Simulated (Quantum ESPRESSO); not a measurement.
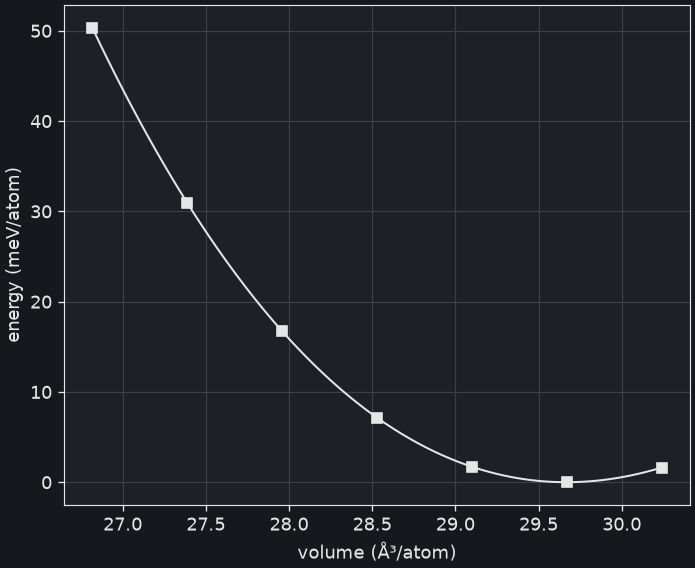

Plotted: energy against volume.

Computed with Quantum ESPRESSO 7.5: plane-wave DFT, no spin polarisation; energies at scaled volumes of the given cell, shape and fractions fixed, counted from the fit's minimum, third-order Birch-Murnaghan fit. Level: PBE.

For which of these solids was it computed?
A. InAs, P6_3mc (No. 186)
B. NbP, I4_1md (No. 109)
C. Li₂S, Fm-3m (No. 225)

A, InAs: energy from 0.00 meV/atom to 50.33 meV/atom, V0 29.67 Å³/atom, B0 48.7 GPa. The others give: NbP, energy from 0.21 meV/atom to 35.89 meV/atom, V0 16.03 Å³/atom, B0 190 GPa; Li₂S, energy from 0.15 meV/atom to 10.18 meV/atom, V0 15.48 Å³/atom, B0 40.6 GPa.

For InAs, limits of the calculation: the atomic fractions, and in a volume scan the shape, are frozen while scaling, which makes layered, chain and framework solids too stiff.

For NbP, limits of the calculation: the atomic fractions, and in a volume scan the shape, are frozen while scaling, which makes layered, chain and framework solids too stiff.

Wall-clock times: PBE single point (6 runs, 3 atoms), 16 to 21 s each on one thread; PBE equation of state (3 runs, 3 to 4 atoms), 2.1 to 27 min each on 1 to 2 threads or MPI ranks. They ran on Arm Neoverse V1 or Arm Neoverse V2. Each time covers all that its run computed. The hosts were shared with other jobs.
